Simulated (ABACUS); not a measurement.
**Run report: AlAs, single-point calculation at one volume of an equation of state (part 2 of 2)**

Continued. System: AlAs (F-43m, 2 atoms in the cell). Method: Kohn-Sham DFT of a periodic cell, PBEsol, PseudoDojo NC SR 0.4.1 PBEsol standard, no spin polarisation (ABACUS 3.10.1); cutoff 1142.88 eV, 8×8×8 k-mesh, fermi-dirac of 0.05 eV. The structure derives from an entry of the Crystallography Open Database. It belongs to a series of runs on one base structure; here: volume scaled by 1.04.

Geometry of the input (Å; fractional positions):
```
0.0000  2.8676  2.8676
2.8676  0.0000  2.8676
2.8676  2.8676  0.0000
As 0.7500  0.7500  0.7500
Al 0.0000  0.0000  0.0000
```

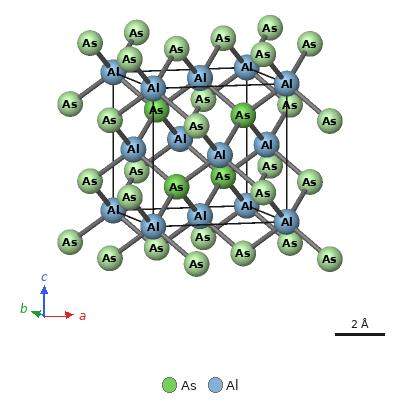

Figure 1. The structure (ball-and-stick view of the cell 4 times as large as that of the calculation, set on its symmetry axes, seen slightly off an axis; neighbours outside the cell are drawn fainter). An atom can appear more than once, as a periodic image.

The program's output, continued
```
 number of pseudo atomic orbitals for Al is 2
WARNING: norm of atomic wavefunction # 1 of atomic type Al is 0.99922, renormalized
WARNING: norm of atomic wavefunction # 2 of atomic type Al is 0.98516, renormalized

 -------------------------------------------
 SELF-CONSISTENT
 -------------------------------------------
                                 init_chg = atomic

 PW ALGORITHM --------------- ION=   1  ELEC=   1--------------------------------
 Notice: Threshold on eigenvalues was too large.
 hsover_error=0.18 > DRHO=0.0597051
 Origin diag ethr = 0.01
 New diag ethr = 0.000331695

 Density error is 0.0593100785403
                          Error Threshold = 0.000331695276309
----------------------------------------------------------
     Energy           Rydberg                 eV
----------------------------------------------------------
 E_KohnSham     -216.5622954842      -2946.4811905450
 E_Harris       -214.6901079360      -2921.0087721647
 E_Fermi        0.4676936317         6.3632983092
----------------------------------------------------------

 PW ALGORITHM --------------- ION=   1  ELEC=   2--------------------------------

 Density error is 0.00358727557516
                          Error Threshold = 0.000329500436335
----------------------------------------------------------
     Energy           Rydberg                 eV
----------------------------------------------------------
 E_KohnSham     -216.5689091265      -2946.5711737640
 E_Harris       -216.8755790257      -2950.7436317994
 E_Fermi        0.4874454607         6.6320357301
----------------------------------------------------------

 PW ALGORITHM --------------- ION=   1  ELEC=   3--------------------------------

 Density error is 0.000313270972363
                          Error Threshold = 1.99293087509e-05
----------------------------------------------------------
     Energy           Rydberg                 eV
----------------------------------------------------------
 E_KohnSham     -216.5692117180      -2946.5752907336
 E_Harris       -216.4512767015      -2944.9707025153
 E_Fermi        0.4887786504         6.6501747064
----------------------------------------------------------

 PW ALGORITHM --------------- ION=   1  ELEC=   4--------------------------------

 Density error is 6.32610791287e-06
                          Error Threshold = 1.74039429091e-06
----------------------------------------------------------
     Energy           Rydberg                 eV
----------------------------------------------------------
 E_KohnSham     -216.5692521064      -2946.5758402450
 E_Harris       -216.5537371445      -2946.3647483595
 E_Fermi        0.4908162219         6.6778972890
----------------------------------------------------------

 PW ALGORITHM --------------- ION=   1  ELEC=   5--------------------------------

 Density error is 1.0693568883e-06
                          Error Threshold = 3.51450439604e-08
----------------------------------------------------------
     Energy           Rydberg                 eV
----------------------------------------------------------
 E_KohnSham     -216.5692563722      -2946.5758982848
 E_Harris       -216.5682189959      -2946.5617840567
 E_Fermi        0.4911430525         6.6823440471
----------------------------------------------------------

 PW ALGORITHM --------------- ION=   1  ELEC=   6--------------------------------

 Density error is 9.06779758078e-08
                          Error Threshold = 5.94087160166e-09
----------------------------------------------------------
     Energy           Rydberg                 eV
----------------------------------------------------------
 E_KohnSham     -216.5692565278      -2946.5759004023
 E_Harris       -216.5726783706      -2946.6224569613
 E_Fermi        0.4911898278         6.6829804581
----------------------------------------------------------

 PW ALGORITHM --------------- ION=   1  ELEC=   7--------------------------------

 Density error is 2.52828797029e-09
                          Error Threshold = 5.03766532266e-10
----------------------------------------------------------
     Energy           Rydberg                 eV
----------------------------------------------------------
 E_KohnSham     -216.5692565501      -2946.5759007045
 E_KS(sigma->0) -216.5692565493      -2946.5759006947
 E_Harris       -216.5688807457      -2946.5707876239
 E_band         -20.1179882195       -273.7192720819
 E_one_elec     -137.4938826374      -1870.7002440118
 E_Hartree      75.7275506775        1030.3261847976
 E_xc           -49.1544692317       -668.7808637171
 E_Ewald        -105.6484553570      -1437.4209777536
 E_entropy(-TS) -0.0000000014        -0.0000000196
 E_descf        0.0000000000         0.0000000000
 E_exx          0.0000000000         0.0000000000
 E_Fermi        0.4911636247         6.6826239462
----------------------------------------------------------

 charge density convergence is achieved
 final etot is -2946.5759007 eV
 EFERMI = 6.6826239462 eV

 STATE ENERGY(eV) AND OCCUPATIONS    NSPIN == 1
 1/8 kpoint (Cartesian) = 0.0000 0.0000 0.0000 (4111 pws)
       1       -28.4882     0.00390625
       2       -28.4882     0.00390625
       3       -28.4882     0.00390625
       4       -28.4781     0.00390625
       5       -28.4781     0.00390625
       6       -5.70059     0.00390625
       7        5.97924     0.00390625
       8        5.97924     0.00390625
       9        5.97924     0.00390625
      10        7.63020    2.29749e-11
      11        10.1814    1.59153e-33
      12        10.1814    1.59153e-33
      13        10.1814    1.59153e-33

 2/8 kpoint (Cartesian) = 0.021795 0.021795 0.021795 (4147 pws)
       1       -28.4882      0.0312500
       2       -28.4881      0.0312500
       3       -28.4881      0.0312500
       4       -28.4781      0.0312500
       5       -28.4781      0.0312500
       6       -5.55537      0.0312500
       7        4.53349      0.0312500
       8        5.82402      0.0312500
       9        5.82402      0.0312500
      10        8.46183    1.09854e-17
      11        10.4533    5.53344e-35
      12        10.4533    5.53344e-35
      13        10.5098    1.78952e-35

 3/8 kpoint (Cartesian) = 0.043590 0.043590 0.043590 (4140 pws)
       1       -28.4881      0.0312500
       2       -28.4878      0.0312500
       3       -28.4878      0.0312500
       4       -28.4781      0.0312500
       5       -28.4781      0.0312500
       6       -5.15402      0.0312500
       7        2.63748      0.0312500
       8        5.51694      0.0312500
       9        5.51694      0.0312500
      10        8.36435    7.71937e-17
      11        10.7920    6.32622e-38
      12        10.7920    6.32622e-38
      13        12.1227    1.74817e-49

 4/8 kpoint (Cartesian) = 0.065385 0.065385 0.065385 (4170 pws)
       1       -28.4880      0.0312500
       2       -28.4876      0.0312500
       3       -28.4876      0.0312500
       4       -28.4780      0.0312500
       5       -28.4780      0.0312500
       6       -4.64004      0.0312500
       7        1.15546      0.0312500
       8        5.27113      0.0312500
       9        5.27113      0.0312500
      10        8.03653    5.43191e-14
      11        10.6975    4.18709e-37
      12        10.6975    4.18709e-37
      13        13.4173    9.96137e-61

 5/8 kpoint (Cartesian) = 0.087180 0.087180 0.087180 (4140 pws)
       1       -28.4880      0.0156250
       2       -28.4875      0.0156250
       3       -28.4875      0.0156250
       4       -28.4780      0.0156250
       5       -28.4780      0.0156250
       6       -4.36918      0.0156250
       7       0.553235      0.0156250
       8        5.18170      0.0156250
       9        5.18170      0.0156250
      10        7.90989    3.41902e-13
      11        10.5897    1.80949e-36
      12        10.5897    1.80949e-36
      13        13.4910    1.14080e-61

 6/8 kpoint (Cartesian) = 0.0000 0.0000 0.043590 (4124 pws)
       1       -28.4883      0.0234375
       2       -28.4880      0.0234375
       3       -28.4880      0.0234375
       4       -28.4782      0.0234375
       5       -28.4780      0.0234375
       6       -5.50661      0.0234375
       7        4.55458      0.0234375
       8        5.50017      0.0234375
       9        5.50017      0.0234375
      10        9.10025    2.34775e-23
      11        9.53504    3.92761e-27
      12        10.9587    1.69236e-39
      13        10.9587    1.69236e-39

[... levels at 2 further k points ...]

------------------------------------------------------------------------------------------
 TOTAL-FORCE (eV/Angstrom)
------------------------------------------------------------------------------------------
                       As1         0.0000000000         0.0000000000         0.0000000000
                       Al1         0.0000000000         0.0000000000         0.0000000000
------------------------------------------------------------------------------------------

----------------------------------------------------------------
 TOTAL-STRESS (KBAR)
----------------------------------------------------------------
       -21.7144557531        -0.0000000000         0.0000000000
        -0.0000000000       -21.7144557531         0.0000000000
        -0.0000000000         0.0000000000       -21.7144557531
----------------------------------------------------------------
 TOTAL-PRESSURE: -21.714456 KBAR

 --------------------------------------------
 !FINAL_ETOT_IS -2946.5759007045467115 eV
 --------------------------------------------
```

Standard output
```
ABACUS v3.10.1

               Atomic-orbital Based Ab-initio Computation at UStc

%%%%%%%%%%%%%%%%%%%%%%%%%%%%%%%%%%%%%%%%%%%%%%%%%%%%%%%%%%%%%%%%%%%%%%%%%%%%%%%%%%%%%%%%%%%%%%%%%%%%%%%%%
 Warning: the number of valence electrons in pseudopotential > 5 for As: [Ar] 3d10 4s2 4p3
 Pseudopotentials with additional electrons can yield (more) accurate outcomes, but may be less efficient.
 If you're confident that your chosen pseudopotential is appropriate, you can safely ignore this warning.
%%%%%%%%%%%%%%%%%%%%%%%%%%%%%%%%%%%%%%%%%%%%%%%%%%%%%%%%%%%%%%%%%%%%%%%%%%%%%%%%%%%%%%%%%%%%%%%%%%%%%%%%%

 UNIFORM GRID DIM        : 45 * 45 * 45
 UNIFORM GRID DIM(BIG)   : 45 * 45 * 45
 ---------------------------------------------------------
 Self-consistent calculations for electrons
 ---------------------------------------------------------
 SPIN    KPOINTS         PROCESSORS  THREADS
 1       29              4           4
 ---------------------------------------------------------
 Use plane wave basis
 ---------------------------------------------------------
 ELEMENT NATOM       XC
 As      1
 Al      1
 ---------------------------------------------------------
 Initial plane wave basis and FFT box
 ---------------------------------------------------------
 -------------------------------------------
 SELF-CONSISTENT :
 -------------------------------------------
 START CHARGE      : atomic
 ITER       ETOT/eV          EDIFF/eV         DRHO
 DA1     -2.94648119e+03   0.00000000e+00   5.9310e-02
 DA2     -2.94657117e+03  -8.99832190e-02   3.5873e-03
 DA3     -2.94657529e+03  -4.11696955e-03   3.1327e-04
 DA4     -2.94657584e+03  -5.49511445e-04   6.3261e-06
 DA5     -2.94657590e+03  -5.80397714e-05   1.0694e-06
 DA6     -2.94657590e+03  -2.11747921e-06   9.0678e-08
 DA7     -2.94657590e+03  -3.02294732e-07   2.5283e-09
----------------------------------------------------------------
 TOTAL-STRESS (KBAR)
----------------------------------------------------------------
       -21.7144557531        -0.0000000000         0.0000000000
        -0.0000000000       -21.7144557531         0.0000000000
        -0.0000000000         0.0000000000       -21.7144557531
----------------------------------------------------------------
 TOTAL-PRESSURE: -21.714456 KBAR
```

Results in brief

- outcome: converged
- space group (tolerance 0.01 Å): F-43m (216)
- electrons treated: 18
- free energy: −2946.5759 eV
- Fermi energy: 6.683 eV
- gap on the k-point mesh: 1.39 eV
- pressure: −2.17 GPa
- largest force (length of the vector): under 0.001 eV/Å
- hardware: 4 threads of AMD EPYC (Zen 5), 32 GiB of memory available, shared host
